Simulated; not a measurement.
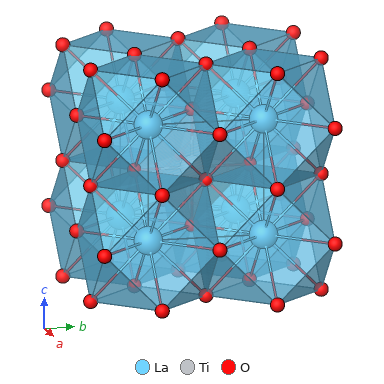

System: LaTiO₃, space group Pm-3m (No. 221). The picture shows the cell.

Input file:
```
crystal:
  lattice:
    - [3.9566890136, 0.0, 0.0]
    - [0.0, 3.9566890136, 0.0]
    - [0.0, 0.0, 3.9566890136]
  atoms:
    - { symbol: La, position: [0.0, 0.0, 0.0] }
    - { symbol: Ti, position: [0.5, 0.5, 0.5] }
    - { symbol: O, position: [0.5, 0.5, 0.0] }
    - { symbol: O, position: [0.0, 0.5, 0.5] }
    - { symbol: O, position: [0.5, 0.0, 0.5] }
basis:
  ecutwfc: 420
kpoints:
  mp_grid: { grid: [10, 10, 10] }
hamiltonian:
  xc: pbe
scf:
  occupations: { method: fermi_dirac, width: 0.15 }
output:
  eigenvalues: true
phonons:
  method: dfpt
  eigenvectors: true
  qmesh: [2, 2, 2]
  temperatures: { t_max: 1000, t_step: 100 }
  qpath:
    path:
      - [[0.0, 0.0, 0.0], [0.0, 0.5, 0.0], [0.5, 0.5, 0.0], [0.0, 0.0, 0.0], [0.5, 0.5, 0.5], [0.0, 0.5, 0.0]]
      - [[0.5, 0.5, 0.5], [0.5, 0.5, 0.0]]
    npoints: 8
```

Command:
```bash
dft run input.yaml --threads 1 --pin off --max-ram 2560MiB --backend cpu --events-out ev --progress --plain --runs-dir out
```

Computed with an electronic-structure code: harmonic phonon frequencies at the irreducible points of a q mesh with atoms at rest in the given cell, q in fractions of the reciprocal cell vectors, no long-range term at q = 0, imaginary frequencies are negative, the first points where there are many; plane waves with PAW datasets. Level: PBE, no spin polarisation.

wave cutoff 420 eV; k mesh 10×10×10; occupations Fermi–Dirac; smearing width 0.15 eV; pressure 0 GPa; phonon method linear response; q mesh 2×2×2.

Describe the result: the phonon frequencies at several wave vectors (in fractions of the reciprocal vectors of the given cell).

Imaginary modes appear at (0 −0.5 −0.5) and (−0.5 −0.5 −0.5), the softest at 156.5i cm⁻¹, so the structure is dynamically unstable. The highest mode among the wave vectors computed lies at 719.0 cm⁻¹, at (−0.5 −0.5 −0.5).

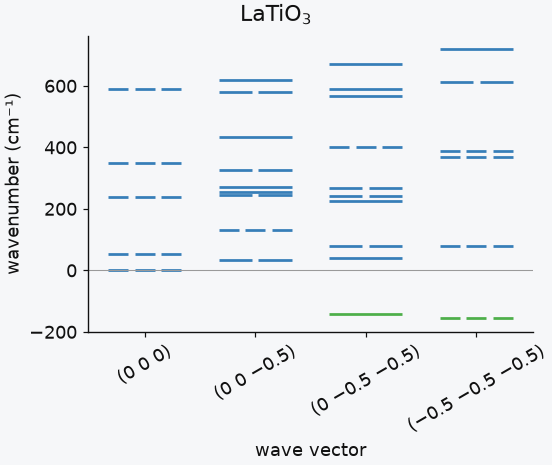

Imaginary frequencies are drawn as negative.

Keep in mind: metal sensitive to the k mesh; no spin polarisation, a magnetic state may lie lower; vibrations at or below zero.

The PBE phonon run behind this took 7.1 min of wall time on one thread of AMD EPYC 9R45 (Zen 5), with a peak memory of 1.4 GiB. The host was shared, so the time is rough. The program was a development build.
